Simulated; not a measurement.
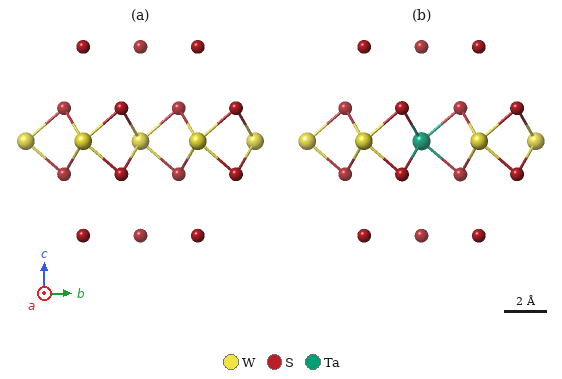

Left: perfect WS$_{2}$. Right: the same region with one point defect, after relaxing the atoms in a supercell of 42 sites. The picture is a ball-and-stick view of the atoms within 6.0 Å of one point, in a slice 4.2 Å thick across the line of sight, seen along the a axis.

These are results of DFT PBE+D3(BJ), scalar-relativistic, plane waves, PAW, not measurements. Settings: plane-wave cutoff 420 eV; k-point mesh 2 × 2 × 2; occupations gaussian; smearing width 0.01 eV; collinear spin. The cell is small and the k-mesh coarse, so the numbers are rough. The axes drawn are those of the host's conventional cell.

### What kind of defect was made?

A tungsten atom is replaced by tantalum.

The charge state of the cell is 0.

### What does the relaxation do around it?

In the host the W atom has 6 S at 2.41 Å; the Ta atom ends with 6 S at 2.44 Å. Of the host's atoms, a sulfur atom moves furthest from its site, by 0.03 Å. Relaxing the atoms from the host's sites lowers the energy by 0.06 eV. At a tolerance of 0.02 Å the relaxed supercell has space group P-6.

Wall time of the runs with 42 atoms in the input, where recorded: PBE+D3(BJ) single point, 20 s; PBE+D3(BJ) relaxation, 3.1 min. They ran on 4 threads of Arm Neoverse V1. Each time covers all that its run computed. The machines were shared with other jobs. The program was a development build.
